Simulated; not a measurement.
The coordinates of a crystal:

```xyz
3
Lattice="3.1263 0.0000 0.0000 -1.5632 2.7075 0.0000 0.0000 0.0000 14.8788" Properties=species:S:1:pos:R:3 pbc="T T T"
W     0.0000    1.8050    7.4394
S     1.5632    0.9025    5.8683
S     1.5632    0.9025    9.0105
```

> What does this file describe?

The solid is WS$_{2}$. The cell comprises 1 formula unit: 1 W, 2 S. W is coordinated by six S in a trigonal prismatic arrangement at 2.39 Å. The S atoms are each bonded to three W in a trigonal pyramidal arrangement at 2.39 Å. Some metal-metal contacts may not be counted. The contacts within bonding distance build WS2 layers parallel to (001).

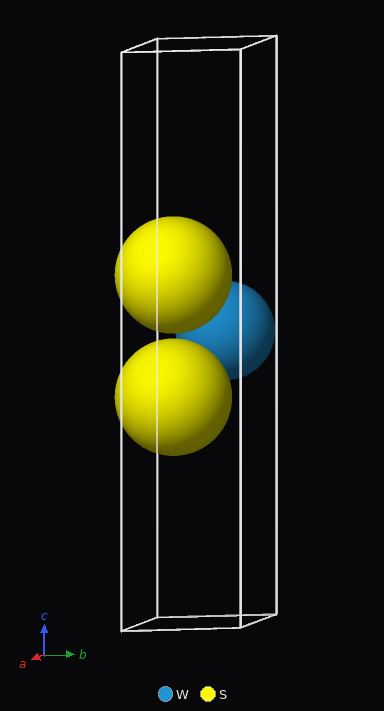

Crystal structure, space-filling style, seen slightly off an axis. The lines enclose the simulation cell; boundary atoms appear with their images.

The initial geometry was a structure listed in the Materials Project. It was relaxed at fixed volume with DFT PBEsol+D3(BJ), scalar-relativistic, plane waves, PAW.

Cost: the PBEsol+D3(BJ) fixed-volume relaxation behind this (3 atoms in its input) took 36 s on one thread of Intel Xeon Platinum 8488C (Sapphire Rapids), with a peak memory of 0.43 GiB. The host was shared, and the program was a development build.
